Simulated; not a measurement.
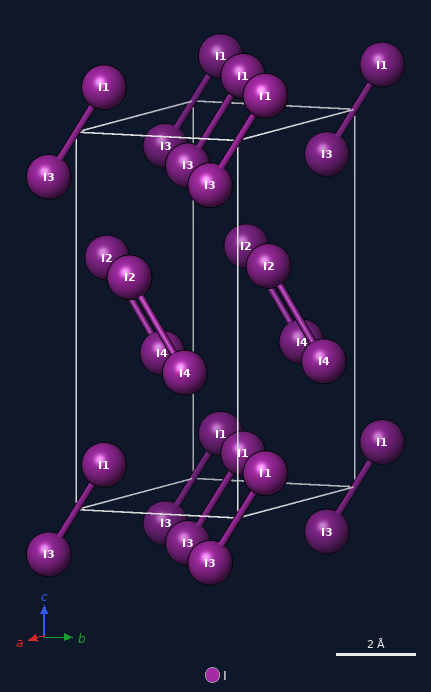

This is solid I (set up in Cmce). Style: ball-and-stick. Shown: the conventional cell (2 times the calculation's cell), slightly off an axis. Lengths and directions refer to the drawn axes.

Level of theory: DFT PBE+D3(BJ), scalar-relativistic, plane waves, PAW. Set-up: plane-wave cutoff 420 eV; k-point mesh 8 × 8 × 4; occupations gaussian; smearing width 0.02 eV; no spin polarisation.

Change: Every iodine atom is replaced by fluorine, which gives F. Cell and atoms are relaxed again (to zero pressure within 0.1 GPa, forces under 0.01 eV/Å).

### Predict the response.

The volume per atom goes from 39.71 to 17.04 Å³. The drawn cell changes as follows: a 7.343 → 5.624 Å (−23.4 %), b 4.482 → 3.515 Å (−21.6 %), c 9.653 → 6.897 Å (−28.6 %); the volume changes by −57.1 %. The space group stays Cmce (No. 64).

Drawn alike, the variant:

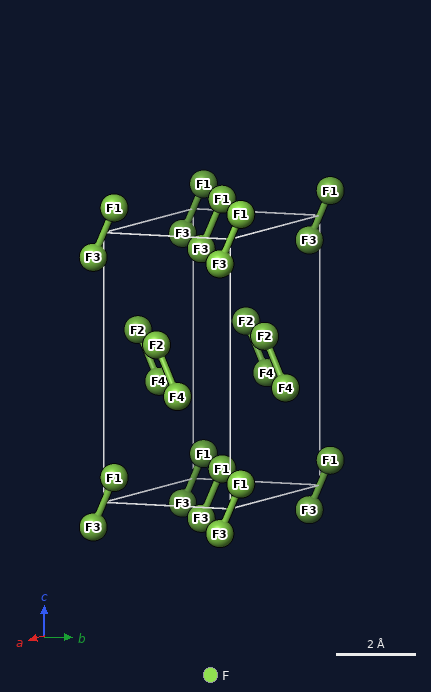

Cost: of two of the runs behind this (PBE+D3(BJ) cell relaxation; inputs of 4 atoms), the shorter needed 64 s of wall time and the longer 3.9 min, on one thread of Intel Xeon Platinum 8259CL (Skylake/Cascade Lake). The hosts were shared, so the times are rough. The program was a development build.
